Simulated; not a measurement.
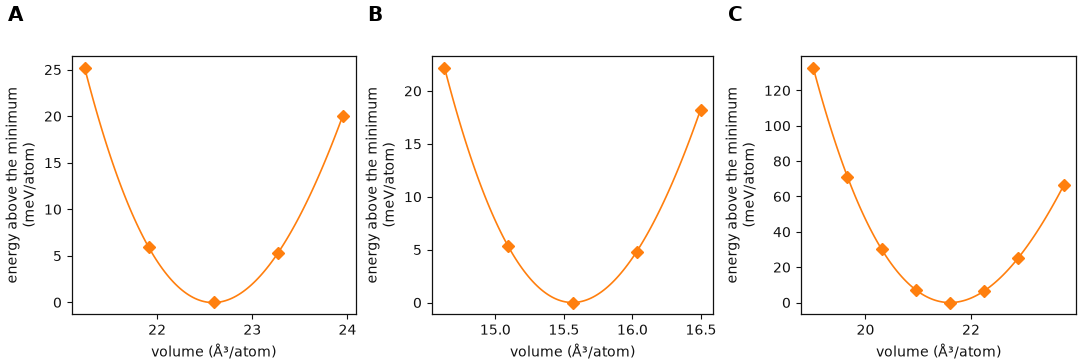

Each panel shows the energy above the minimum against volume for one of these solids: Hf, P6_3/mmc (No. 194); SnAu, P6_3/mmc (No. 194); TiAl₂, Cmmm (No. 65).

How it was computed, with an electronic-structure code: third-order Birch-Murnaghan fit to density functional energies at scaled volumes of the given relaxed cell, shape and atoms relaxed at each volume; energies count from the fitted minimum; plane waves with PAW datasets, Γ-centred k mesh. Level: PBEsol, no spin polarisation.

Q: Which panel belongs to which solid?

A: A is SnAu (energy above the minimum from 0.0 meV/atom to 25.2 meV/atom, V0 22.59 Å³/atom, B0 88.3 GPa); B is TiAl₂ (energy above the minimum from 0.0 meV/atom to 22.2 meV/atom, V0 15.56 Å³/atom, B0 115 GPa); C is Hf (energy above the minimum from 0.0 meV/atom to 132.9 meV/atom, V0 21.6 Å³/atom, B0 114 GPa).

Timing: 18 of the runs behind this (inputs of 2 to 6 atoms) took 21 s to 2.7 min of wall time each (median 31 s), on one thread of various AMD EPYC and Intel Xeon processors. The hosts were shared, so the times are rough. The program was a development build.
